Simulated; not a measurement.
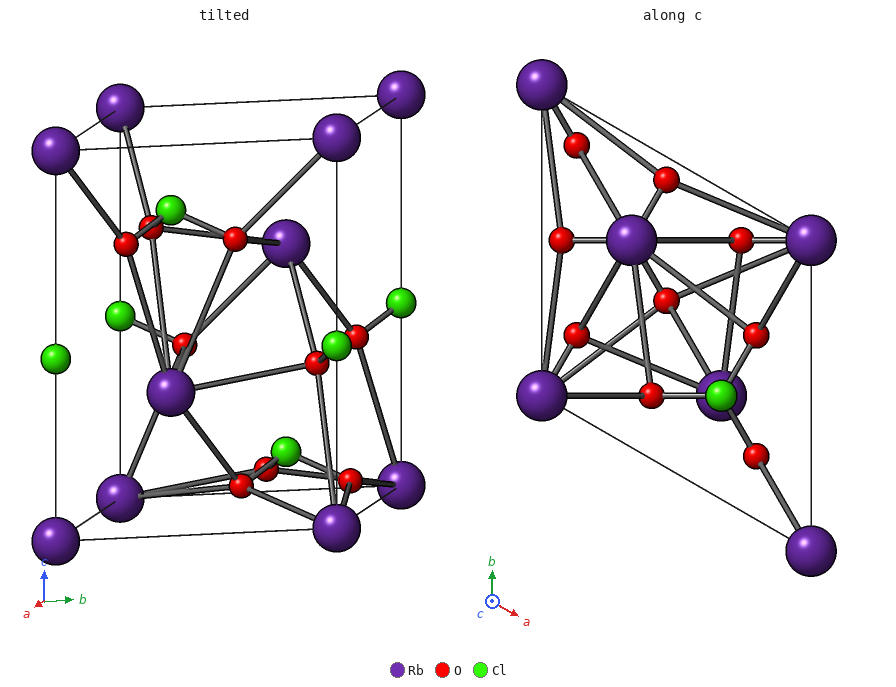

An orthographic ball-and-stick view of the structure, slightly off an axis and along the c axis. One conventional unit cell is outlined, and atoms on its boundary appear in each equivalent place. Cell: a = 6.17 Å, b = 6.17 Å, c = 8.27 Å, α = 90.00°, β = 90.00°, γ = 120.00°.

Note that this is a structure as deposited in the Crystallography Open Database, scaled to 103.7 % of the listed volume, and that it hasn't been relaxed. It was the input of a calculation with the program.

State composition, symmetry and coordination.

Answer. Formula: RbClO$_{3}$. Space group R3m (No. 160), lattice rhombohedral (trigonal R). Content of the cell: 3 Rb, 3 Cl, 9 O (Z = 3). With all contacts inside bonding distance counted, the coordination numbers are Rb 12, Cl 3 and O 5.

Computational set-up: DFT, PAW plane waves, PBE, E_cut = 420 eV, k-points about 0.23 Å⁻¹ apart, Fermi-Dirac smearing of 0.1 eV, no spin polarisation.

What does the calculation say: metal or gapped?

Answer. An insulator at this level, with a gap of 5.31 eV on the k-mesh.

List the Bader charges.

Answer. Rb +0.89 e; Cl +2.00 e; O -0.96 e.

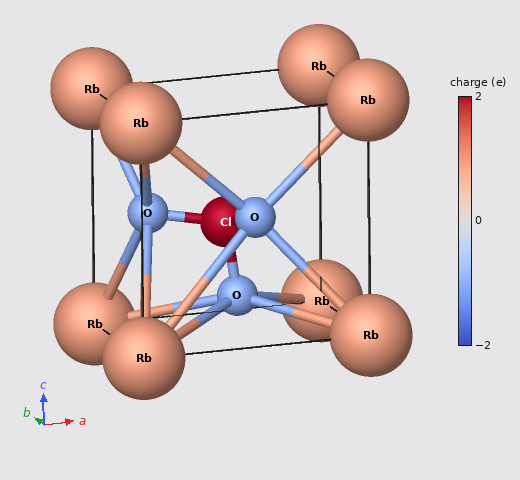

The atoms coloured by those charges. The run's cell of 5 atoms is drawn, so axes and origin can differ from the first picture.

Are forces and stress small enough to call this relaxed?

Answer. No. The largest force is 0.66 eV/Å. The pressure is 2.5 GPa, so the cell would expand.

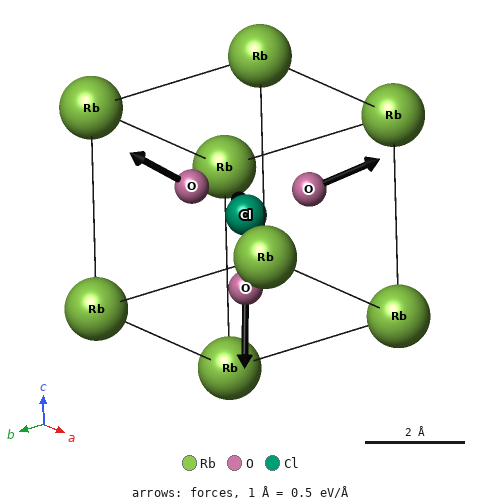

The forces as arrows. The run's cell of 5 atoms is drawn, so axes and origin can differ from the first picture.

Timing: the run behind this (5 atoms in its input) took 63 s on one thread of Arm Neoverse V1, with a peak memory of 0.4 GiB. Command: `dft run input.yaml --threads 1 --pin off --max-ram 2560MiB --backend cpu --events-out ev --progress --plain --runs-dir out`. The host was shared with other jobs. The program was a development build.
